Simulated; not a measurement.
```
Sn Se
1.0
     2.83792    2.83792   -6.06160
     3.03080   -3.03080    0.00000
    -3.03080   -3.03080    0.00000
Sn Se
2 2
Cartesian
  0.0000 0.0000 0.0000
  2.9344 -0.0964 -3.0308
  0.0000 -3.0308 0.0000
  -0.0964 -0.0964 -3.0308
```

Space group C2/m; a cell that goes back to a database of computed crystals (as listed there, or changed since), not necessarily the ambient phase.

These are results of DFT PBE, scalar-relativistic, plane waves, PAW, not measurements.

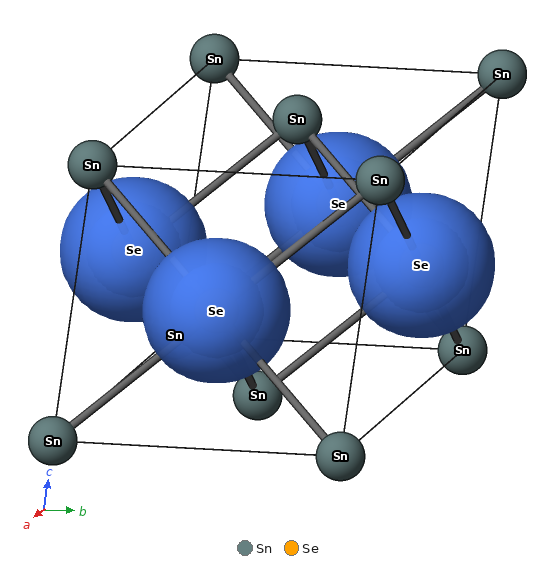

SnSe. Isosurface of the electron localisation function at 0.75 (blue), seen slightly off an axis. Only the valence region is drawn (cores and ρ < 0.01 e/Å³ removed). Sticks mark near contacts.

**Where are the electrons localised?**

At this value the surface marks out two regions wrapped around Se (the valence shell of each), counted in one cell of 4 atoms. Any copies at cell faces, edges or corners count once. Profiles from the grid: Sn–Se (3.03 Å): the ELF is about 0.40 at the midpoint.

Cost: the PBE single point behind this (4 atoms in its input) took 37 s (wall time) on one thread of Arm Neoverse V2, with a peak memory of 0.59 GiB. Launch command: `dft run input.yaml --threads 1 --pin off --max-ram 2560MiB --backend cpu --events-out ev --progress --plain --runs-dir out`. The host was shared, and the program was a development build.
